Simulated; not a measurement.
Take the following structure.

```
CELL_PARAMETERS angstrom
3.47785 0.00000 0.00000
0.00000 3.47785 0.00000
0.00000 0.00000 6.06341
ATOMIC_POSITIONS crystal
Pt 0.50000 0.00000 0.50000
Pt 0.00000 0.50000 0.00000
S 0.00000 0.00000 0.75000
S 0.00000 0.00000 0.25000
```

Question: Say what kind of structure these coordinates give.

Answer: Its composition is PtS. The structure has P4_2/mmc (No. 131) symmetry and a primitive tetragonal lattice. Atoms per cell: 4 (2 Pt, 2 S). About every Pt there are four S in a distorted square planar arrangement at 2.31 Å. S is linked to four Pt in a distorted tetrahedral arrangement at 2.31 Å. The bonds build a three-dimensional framework.

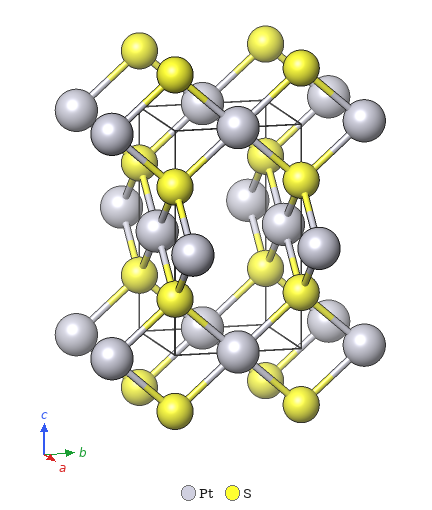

Drawn in the ball-and-stick manner and seen slightly off an axis. Atoms at the boundary of the conventional unit cell (the box) are drawn once for each face, edge or corner they touch. Periodic images bonded to atoms of the box are shown as well.

Its origin is a structure listed in the Materials Project. It is drawn as it came out of a relaxation with DFT, PBEsol, plane waves, PAW.

Run time: the PBEsol relaxation behind this (4 atoms in its input) took 4.3 s on 2 threads of AMD EPYC 7R13 (Zen 3), with a peak memory of 0.52 GiB. Command: `dft run input.yaml --threads 2 --pin off --max-ram 29491MiB --backend cpu --events-out ev --progress --plain --runs-dir out`. The host was shared, and the program was a development build.
